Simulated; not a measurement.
**Geometry relaxation of LiF (part 1 of 3)**

System: LiF (slab, 32 atoms in the cell).
Method: DFT PBE+D3(BJ), scalar-relativistic, plane waves, PAW, no spin polarisation.

The structure derives from an entry of the Crystallography Open Database. The input holds or restrains some coordinates. It belongs to a series of runs on one base structure; here: clean slab, lower half held.

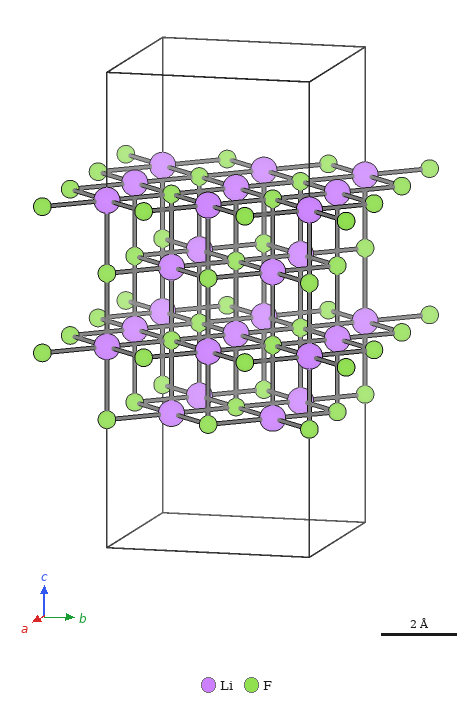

Fig. 1: The starting structure (ball-and-stick view of the cell of the calculation, with the vacuum cut short, seen slightly off an axis; bonded neighbours outside the cell are drawn too).

Results in brief

| quantity | value |
| --- | --- |
| outcome | converged under the restraints of the input |
| electrons treated | 160 |
| free energy | −16261.8858 eV |
| vacuum level above the Fermi level, top face | 4.56 eV |
| vacuum level above the Fermi level, bottom face | 3.89 eV |
| Fermi energy | −1.194 eV |
| gap on the k-point mesh | 6.28 eV |
| final volume | 736.17 Å³ |
| vacuum level above the Fermi level (upper face) | 4.56 eV |
| largest force (length of the vector) at the end, held atoms and coordinates included | 0.388 eV/Å |
| hardware | 4 threads of an x86-64 CPU, shared host |
| wall time | 25 s (CPU time 98 s) |
| peak memory | 1.9 GiB |

Warnings of the run: the exchange-correlation potential is rough where the density is thin.

The input
```yaml
crystal:
  lattice:
    - [5.6574267976, 0.0, 0.0]
    - [0.0, 5.6574267976, 0.0]
    - [0.0, 0.0, 23.000607279]
  atoms:
    - { symbol: Li, position: [0.25, 0.25, 0.3695554599] }
    - { symbol: Li, position: [0.25, 0.75, 0.3695554599] }
    - { symbol: Li, position: [0.75, 0.25, 0.3695554599] }
    - { symbol: Li, position: [0.75, 0.75, 0.3695554599] }
    - { symbol: F, position: [0.5, 0.5, 0.3695554599] }
    - { symbol: F, position: [0.5, 0.0, 0.3695554599] }
    - { symbol: F, position: [0.0, 0.5, 0.3695554599] }
    - { symbol: F, position: [0.0, 0.0, 0.3695554599] }
    - { symbol: Li, position: [0.5, 0.5, 0.4565184866] }
    - { symbol: Li, position: [0.5, 0.0, 0.4565184866] }
    - { symbol: Li, position: [0.0, 0.5, 0.4565184866] }
    - { symbol: Li, position: [0.0, 0.0, 0.4565184866] }
    - { symbol: F, position: [0.75, 0.75, 0.4565184866] }
    - { symbol: F, position: [0.75, 0.25, 0.4565184866] }
    - { symbol: F, position: [0.25, 0.75, 0.4565184866] }
    - { symbol: F, position: [0.25, 0.25, 0.4565184866] }
    - { symbol: Li, position: [0.75, 0.75, 0.5434815134] }
    - { symbol: Li, position: [0.75, 0.25, 0.5434815134] }
    - { symbol: Li, position: [0.25, 0.75, 0.5434815134] }
    - { symbol: Li, position: [0.25, 0.25, 0.5434815134] }
    - { symbol: F, position: [0.0, 0.0, 0.5434815134] }
    - { symbol: F, position: [0.0, 0.5, 0.5434815134] }
    - { symbol: F, position: [0.5, 0.0, 0.5434815134] }
    - { symbol: F, position: [0.5, 0.5, 0.5434815134] }
    - { symbol: Li, position: [0.0, 0.0, 0.6304445401] }
    - { symbol: Li, position: [0.0, 0.5, 0.6304445401] }
    - { symbol: Li, position: [0.5, 0.0, 0.6304445401] }
    - { symbol: Li, position: [0.5, 0.5, 0.6304445401] }
    - { symbol: F, position: [0.25, 0.25, 0.6304445401] }
    - { symbol: F, position: [0.25, 0.75, 0.6304445401] }
    - { symbol: F, position: [0.75, 0.25, 0.6304445401] }
    - { symbol: F, position: [0.75, 0.75, 0.6304445401] }
basis:
  ecutwfc: 420
kpoints:
  mp_grid: { grid: [5, 5, 1] }
hamiltonian:
  xc: pbe
  dispersion: d3bj
scf:
  occupations: { method: gaussian, width: 0.05 }
output:
  forces: true
  eigenvalues: true
  write_density: true
  write_potential: true
  elf: true
  volumetric_format: npy
relax:
  adjacent_minimum: "off"
  f_tol: 0.03
  max_steps: 70
  constraints: [{ sites: [0, 1, 2, 3, 4, 5, 6, 7, 8, 9, 10, 11, 12, 13, 14, 15] }]
efield:
  axis: 3
  dipole_correction: true
  ramp_width: 0.04
```

Command:
```bash
dft run input.yaml --threads 4 --pin off --max-ram 12288MiB --backend cpu --events-out ev --progress --plain --runs-dir out
```

Log
```
Engine: dft, x86_64-unknown-linux-gnu
Pseudopotentials: kind: paw
Pseudopotential: Li, paw, valence charge 3, recommended cutoff 420 eV (normal), Li.paw
Pseudopotential: F, paw, valence charge 7, recommended cutoff 420 eV (normal), F.paw
Functional definition: PBE
  parameter kappa = 0.804
  parameter beta = 0.06672455060314922
  exchange = pbe_x(kappa = kappa, mu = beta*pi^2/3)
  correlation = pbe_c(beta = beta)
Crystal: 32 atoms, lattice volume = 736.168 Å³
Basis set: ecut = 420 eV, 14417 PW (Γ), exchange–correlation on 80×80×320 points (8 copies of the dense FFT grid, shifted against one another)
Bands: 112, of which v1, the nominal top of the filled ones, is band 80 counted from 1 (79 counted from 0)
Symmetry: 32 space group operations
k-points: 6 of 25
Non-local potential: Li, projectors of the file, l = 0: 3, l = 1: 2, l = 2: 1
Non-local potential: F, projectors of the file, l = 0: 2, l = 1: 2, l = 2: 1
PAW form: soft (Blöchl's): semilocal exchange-correlation on the pseudo side does not see the compensation charge
PAW one-centre angular grid: Li, 110 points (default); XC on 64 Gauss nodes
PAW one-centre angular grid: F, 110 points (default); XC on 64 Gauss nodes
Initial density: superposition of atomic densities (neutral atoms: chi_scale 0, normalization atom), corrected by the library's trained network
Initial wavefunctions: pseudopotential atomic-orbital guess
Functional: x = pbe(κ = 0.804, μ = 0.2195149727645171), c = pbe(β = 0.06672455060314922)
SCF iter   1: F=—  HF=-16261.831403 eV  |F-HF|=—  |Δ(HF+E_count)|=         —  Δρ=5.06e-4  dr2=2.61e-3  ethr=1.77e-3  p=-0.000 e·Å  D=-9.68e-15 V/Å  ΔV_dip=0.00 eV  dr2_dipole=6.38e-9  V_vac-E_F(+/−)=4.22/4.22 eV  ⟨swp⟩=6.0  Hψ=2842  notcnv=0  defer=83
efield: sawtooth ramp at fractional position 0.9800 (placed from the atoms, in the widest stretch of the axis that holds none; the zero of the levels goes with the place), width 0.0400; the density the first Hamiltonian is built on has a dipole p = -0.000 e·Å; the dipole correction subtracts the counter field D = -9.68e-15 V/Å, which shifts the + side's vacuum level by +0.00 eV against the − side's; the planar-averaged density in the ramp window peaks in size at 3.9e-6 e/Å³
preconditioner: auto → Resta (q_TF=auto, 2.116 Å⁻¹)  ε∞=1.9  [insulator: Δε(μ)=6.365 eV  Ē_g=16.552 eV  σ=0.050 eV  W_gap=1.00  n_scr=110 (ndim 8)  ℏωp=15.5 eV  f_vac=0.621  D(μ)=0.00/eV (n_scr^D=0)  ε∞_Penn≈1.9  vacuum switching on, ρ_ref=2.0e-2 e/Å³]
SCF iter   2: F=—  HF=-16261.830077 eV  |F-HF|=—  |Δ(HF+E_count)|=   1.33e-3  Δρ=2.92e-4  dr2=7.47e-4  ethr=1.63e-6  p=0.000 e·Å  D=1.54e-5 V/Å  ΔV_dip=-0.00 eV  dr2_dipole=2.16e-9  V_vac-E_F(+/−)=4.13/4.13 eV  ⟨swp⟩=2.2  Hψ=1303  notcnv=0  defer=148
SCF iter   3: F=—  HF=-16261.831800 eV  |F-HF|=—  |Δ(HF+E_count)|=   1.72e-3  Δρ=3.35e-4  dr2=4.84e-4  ethr=4.67e-7  p=-0.000 e·Å  D=-7.16e-6 V/Å  ΔV_dip=0.00 eV  dr2_dipole=5.03e-10  V_vac-E_F(+/−)=4.04/4.04 eV  ⟨swp⟩=2.2  Hψ=946  notcnv=0  defer=148
iter 4 did not close the SCF: its close was put off for the readings that it lacked (scf_convergence_deferred on its scf_iter line)
SCF iter   4: F=-16261.831744 eV  HF=-16261.831750 eV  |F-HF|=5.69e-6  |Δ(HF+E_count)|=   5.06e-5  Δρ=5.35e-5  dr2=1.37e-5  ethr=3.03e-7  p=-0.000 e·Å  D=-5.18e-6 V/Å  ΔV_dip=0.00 eV  dr2_dipole=2.41e-10  V_vac-E_F(+/−)=4.00/4.00 eV  ⟨swp⟩=2.0  Hψ=1014  notcnv=0  defer=150
iter 5 did not close the SCF: its close was put off for the readings that it lacked (scf_convergence_deferred on its scf_iter line)
SCF iter   5: F=-16261.831750 eV  HF=-16261.831749 eV  |F-HF|=9.36e-7  |Δ(HF+E_count)|=   9.92e-7  Δρ=1.61e-5  dr2=9.77e-7  ethr=8.58e-9  p=0.000 e·Å  D=8.77e-7 V/Å  ΔV_dip=-0.00 eV  dr2_dipole=9.42e-12  V_vac-E_F(+/−)=4.00/4.00 eV  ⟨swp⟩=2.0  Hψ=906  notcnv=0  defer=150
SCF iter   6: F=-16261.831750 eV  HF=-16261.831750 eV  |F-HF|=2.89e-9  |Δ(HF+E_count)|=   1.30e-6  Δρ=7.46e-6  dr2=2.53e-7  ethr=6.11e-10  p=0.000 e·Å  D=8.32e-7 V/Å  ΔV_dip=-0.00 eV  dr2_dipole=6.43e-12  V_vac-E_F(+/−)=4.00/4.00 eV  ⟨swp⟩=21.7  Hψ=6372  notcnv=0
SCF 1 converged in 6 iterations: F = -16261.831750 eV  dr2 = 2.53e-7
  greatest PAW one-centre occupation: 1.000 electrons in one spin orbital (limit 2), on the Li atom at site 11 (counted from 0), in its partial waves of l = 0
relax step   1: F+E_penalty+E_count = -16261.83175007 eV  Δ(F+E_penalty+E_count) = +0.000e0 eV  max|allowed force component| = 3.881e-1 eV/Å  Δτ_max = 0.0000 Å  (6 SCF iters, dr2 threshold 2.25e-5 eV, accepted)
Initial density: handed on by an earlier stage of this run
Initial wavefunctions: those handed on with the density
iter 1 solved again at ethr=1.66e-5 eV; its pass at ethr=3.10e-3 eV (dr2=2.66e-2 eV) is discarded
SCF iter   1: F=—  HF=-16261.894867 eV  |F-HF|=—  |Δ(HF+E_count)|=         —  Δρ=9.88e-4  dr2=2.58e-2  ethr=1.66e-5  p=0.000 e·Å  D=8.87e-7 V/Å  ΔV_dip=-0.00 eV  dr2_dipole=2.29e-3  V_vac-E_F(+/−)=4.00/4.00 eV  ⟨swp⟩=2.0  Hψ=1719  notcnv=0  defer=152
efield: sawtooth ramp at fractional position 0.9800 (handed on by an earlier solve), width 0.0400; the density the first Hamiltonian is built on has a dipole p = 0.000 e·Å; the dipole correction subtracts the counter field D = 8.87e-7 V/Å, which shifts the + side's vacuum level by -0.00 eV against the − side's; the planar-averaged density in the ramp window peaks in size at 1.2e-6 e/Å³
preconditioner: auto → Resta (q_TF=auto, 2.116 Å⁻¹)  ε∞=1.9  [insulator: Δε(μ)=6.508 eV  Ē_g=16.669 eV  σ=0.050 eV  W_gap=1.00  n_scr=110 (ndim 8)  ℏωp=15.5 eV  f_vac=0.621  D(μ)=0.00/eV (n_scr^D=0)  ε∞_Penn≈1.9  vacuum switching on, ρ_ref=2.0e-2 e/Å³]
SCF iter   2: F=—  HF=-16261.884877 eV  |F-HF|=—  |Δ(HF+E_count)|=   9.99e-3  Δρ=3.29e-4  dr2=3.84e-3  ethr=1.62e-5  p=-0.042 e·Å  D=-1.04e-2 V/Å  ΔV_dip=0.24 eV  dr2_dipole=3.81e-4  V_vac-E_F(+/−)=4.24/4.00 eV  ⟨swp⟩=2.0  Hψ=800  notcnv=0  defer=152
SCF iter   3: F=—  HF=-16261.880580 eV  |F-HF|=—  |Δ(HF+E_count)|=   4.30e-3  Δρ=1.54e-4  dr2=1.22e-4  ethr=2.40e-6  p=-0.071 e·Å  D=-1.75e-2 V/Å  ΔV_dip=0.40 eV  dr2_dipole=1.66e-6  V_vac-E_F(+/−)=4.37/3.97 eV  ⟨swp⟩=2.3  Hψ=1075  notcnv=0  defer=152
SCF iter   4: F=—  HF=-16261.880549 eV  |F-HF|=—  |Δ(HF+E_count)|=   3.10e-5  Δρ=7.39e-5  dr2=2.34e-5  ethr=7.63e-8  p=-0.073 e·Å  D=-1.79e-2 V/Å  ΔV_dip=0.41 eV  dr2_dipole=2.59e-7  V_vac-E_F(+/−)=4.38/3.97 eV  ⟨swp⟩=2.2  Hψ=903  notcnv=0  defer=152
SCF iter   5: F=-16261.880545 eV  HF=-16261.880546 eV  |F-HF|=6.93e-7  |Δ(HF+E_count)|=   3.24e-6  Δρ=2.27e-5  dr2=2.56e-6  ethr=5.88e-9  p=-0.074 e·Å  D=-1.81e-2 V/Å  ΔV_dip=0.42 eV  dr2_dipole=3.21e-8  V_vac-E_F(+/−)=4.39/3.97 eV  ⟨swp⟩=22.2  Hψ=6839  notcnv=0
SCF 2 converged in 5 iterations: F = -16261.880545 eV  dr2 = 2.56e-6
relax step   2: F+E_penalty+E_count = -16261.88054514 eV  Δ(F+E_penalty+E_count) = -4.880e-2 eV  max|allowed force component| = 1.073e-1 eV/Å  Δτ_max = 0.0331 Å  (5 SCF iters, dr2 threshold 9.41e-6 eV, accepted)
SCF iter   1: F=—  HF=-16261.891546 eV  |F-HF|=—  |Δ(HF+E_count)|=         —  Δρ=5.25e-4  dr2=6.72e-3  ethr=2.74e-5  p=-0.074 e·Å  D=-1.81e-2 V/Å  ΔV_dip=0.42 eV  dr2_dipole=1.04e-3  V_vac-E_F(+/−)=4.38/3.97 eV  ⟨swp⟩=2.0  Hψ=1149  notcnv=0  defer=146
efield: sawtooth ramp at fractional position 0.9800 (handed on by an earlier solve), width 0.0400; the density the first Hamiltonian is built on has a dipole p = -0.074 e·Å; the dipole correction subtracts the counter field D = -1.81e-2 V/Å, which shifts the + side's vacuum level by +0.42 eV against the − side's; the planar-averaged density in the ramp window peaks in size at 7.5e-7 e/Å³
preconditioner: auto → Resta (q_TF=auto, 2.116 Å⁻¹)  ε∞=1.9  [insulator: Δε(μ)=6.433 eV  Ē_g=16.748 eV  σ=0.050 eV  W_gap=1.00  n_scr=110 (ndim 8)  ℏωp=15.5 eV  f_vac=0.621  D(μ)=0.00/eV (n_scr^D=0)  ε∞_Penn≈1.9  vacuum switching on, ρ_ref=2.0e-2 e/Å³]
SCF iter   2: F=—  HF=-16261.888669 eV  |F-HF|=—  |Δ(HF+E_count)|=   2.88e-3  Δρ=1.71e-4  dr2=9.37e-4  ethr=4.20e-6  p=-0.101 e·Å  D=-2.47e-2 V/Å  ΔV_dip=0.57 eV  dr2_dipole=1.59e-4  V_vac-E_F(+/−)=4.49/3.92 eV  ⟨swp⟩=2.0  Hψ=1003  notcnv=0  defer=146
SCF iter   3: F=—  HF=-16261.888217 eV  |F-HF|=—  |Δ(HF+E_count)|=   4.52e-4  Δρ=5.82e-5  dr2=1.65e-5  ethr=5.86e-7  p=-0.117 e·Å  D=-2.89e-2 V/Å  ΔV_dip=0.66 eV  dr2_dipole=3.81e-7  V_vac-E_F(+/−)=4.56/3.89 eV  ⟨swp⟩=2.0  Hψ=804  notcnv=0  defer=146
SCF iter   4: F=—  HF=-16261.885773 eV  |F-HF|=—  |Δ(HF+E_count)|=   2.44e-3  Δρ=3.77e-5  dr2=5.42e-6  ethr=1.03e-8  p=-0.118 e·Å  D=-2.90e-2 V/Å  ΔV_dip=0.67 eV  dr2_dipole=1.39e-7  V_vac-E_F(+/−)=4.56/3.89 eV  ⟨swp⟩=3.0  Hψ=1097  notcnv=0  defer=147
SCF iter   5: F=—  HF=-16261.885772 eV  |F-HF|=—  |Δ(HF+E_count)|=   5.99e-7  Δρ=1.06e-5  dr2=4.11e-7  ethr=3.39e-9  p=-0.119 e·Å  D=-2.91e-2 V/Å  ΔV_dip=0.67 eV  dr2_dipole=9.71e-9  V_vac-E_F(+/−)=4.56/3.89 eV  ⟨swp⟩=2.0  Hψ=888  notcnv=0  defer=147
iter 6 did not close the SCF: its close was put off until two iterations running show no level that it waits for move by more than its bar (scf_convergence_deferred on its scf_iter line)
SCF iter   6: F=-16261.885772 eV  HF=-16261.885772 eV  |F-HF|=5.42e-8  |Δ(HF+E_count)|=   1.13e-7  Δρ=4.32e-6  dr2=7.45e-8  ethr=6.25e-11  p=-0.119 e·Å  D=-2.92e-2 V/Å  ΔV_dip=0.67 eV  dr2_dipole=2.87e-10  V_vac-E_F(+/−)=4.56/3.89 eV  ⟨swp⟩=21.0  Hψ=5286  notcnv=0
iter 7 did not close the SCF: its close was put off until two iterations running show no level that it waits for move by more than its bar (scf_convergence_deferred on its scf_iter line)
SCF iter   7: F=-16261.885772 eV  HF=-16261.885772 eV  |F-HF|=1.09e-9  |Δ(HF+E_count)|=   1.33e-8  Δρ=5.58e-7  dr2=1.07e-9  ethr=4.66e-11  p=-0.119 e·Å  D=-2.92e-2 V/Å  ΔV_dip=0.67 eV  dr2_dipole=1.19e-12  V_vac-E_F(+/−)=4.56/3.89 eV  ⟨swp⟩=7.0  Hψ=3864  notcnv=0
SCF iter   8: F=-16261.885772 eV  HF=-16261.885772 eV  |F-HF|=1.46e-11  |Δ(HF+E_count)|=   1.36e-9  Δρ=1.17e-7  dr2=4.31e-11  ethr=1.00e-12  p=-0.119 e·Å  D=-2.92e-2 V/Å  ΔV_dip=0.67 eV  dr2_dipole=2.25e-14  V_vac-E_F(+/−)=4.56/3.89 eV  ⟨swp⟩=5.3  Hψ=3314  notcnv=0
SCF 3 converged in 8 iterations: F = -16261.885772 eV  dr2 = 4.31e-11
relax step   3: F+E_penalty+E_count = -16261.88577206 eV  Δ(F+E_penalty+E_count) = -5.227e-3 eV  max|allowed force component| = 2.973e-2 eV/Å  Δτ_max = 0.0152 Å  (8 SCF iters, accepted)
```

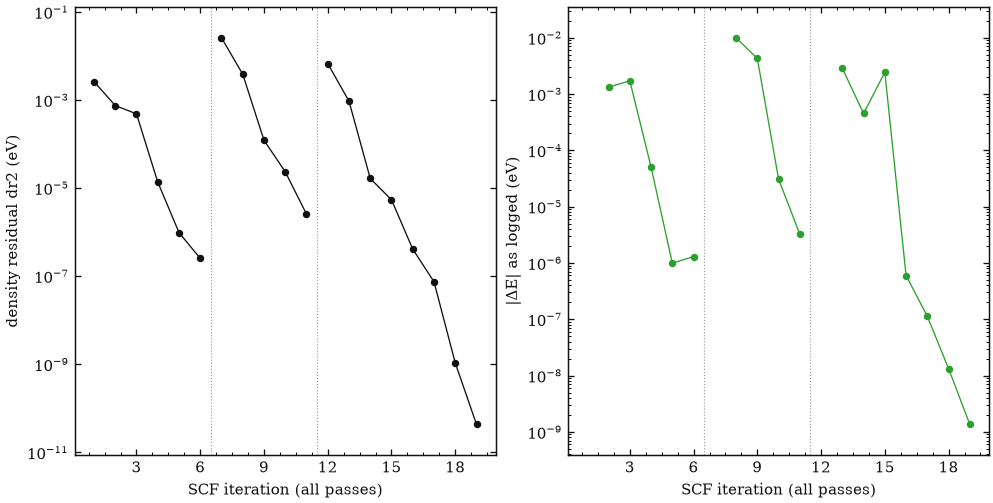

Fig. 2: Convergence of the self-consistent field: density residual dr2 and size of the energy change against the SCF iteration. The dotted lines part the SCF passes of the relaxation: geometry steps, rejected trials and re-solves on a re-selected basis. The passes take 6, 5 and 8 iterations.
